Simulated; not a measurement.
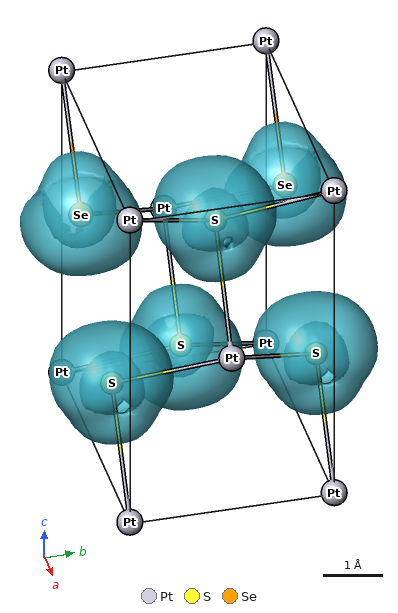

The picture shows: Pt2SeS3. Isosurface of the electron localisation function at 0.7 (cyan), seen at an oblique angle. Only the valence region is drawn (cores and ρ < 0.01 e/Å³ removed). Sticks mark near contacts.

Space group Pm.

Computed with DFT PBE+D3(BJ), scalar-relativistic, plane waves, PAW.

Core electrons are frozen (PAW), and the valence fields are smoothed inside the atomic spheres.

```cif
data_structure
_symmetry_space_group_name_H-M 'P 1'
_symmetry_Int_Tables_number 1
_cell_length_a 4.7153
_cell_length_b 3.6283
_cell_length_c 6.2858
_cell_angle_alpha 90.000
_cell_angle_beta 90.100
_cell_angle_gamma 90.000
_cell_volume 107.54
loop_
_atom_site_label
_atom_site_type_symbol
_atom_site_fract_x
_atom_site_fract_y
_atom_site_fract_z
_atom_site_occupancy
Pt1 Pt 0.99677 0.00000 0.00365 1
Pt2 Pt 0.99413 0.50000 0.49616 1
S1 S 0.24626 0.50000 0.16844 1
Se1 Se 0.27857 0.00000 0.66557 1
S2 S 0.73321 0.00000 0.33365 1
S3 S 0.75106 0.50000 0.83253 1
```

Describe the localisation domains.

The ELF exceeds this value in three regions wrapped around S (the valence shell of each) and one region wrapped around Se (its valence shell), counted in one cell of 6 atoms. Regions shared between cells count once. Along the contacts the grid gives the following. Pt–S (2.38 Å): the ELF peaks at about 0.90 in the valence shell of S, 0.8 Å from its nucleus, and is about 0.45 at the midpoint. Pt–Se (2.49 Å): the ELF is about 0.50 at the midpoint.

Metal or insulator at this level of theory?

It has no gap at the Fermi level in this calculation; for some compounds with open d or f shells that is a failure of the functional, or of the magnetic order tried, and not a property.

The PBE+D3(BJ) cell relaxation behind this (6 atoms in its input) took 3.3 min of wall time on one thread of Intel Xeon 6975P-C (Granite Rapids), with a peak memory of 0.77 GiB. The command was `dft run input.yaml --threads 1 --pin off --max-ram 2560MiB --backend cpu --events-out ev --progress --plain --runs-dir out`. The host was shared, so the time is rough. The program was a development build.
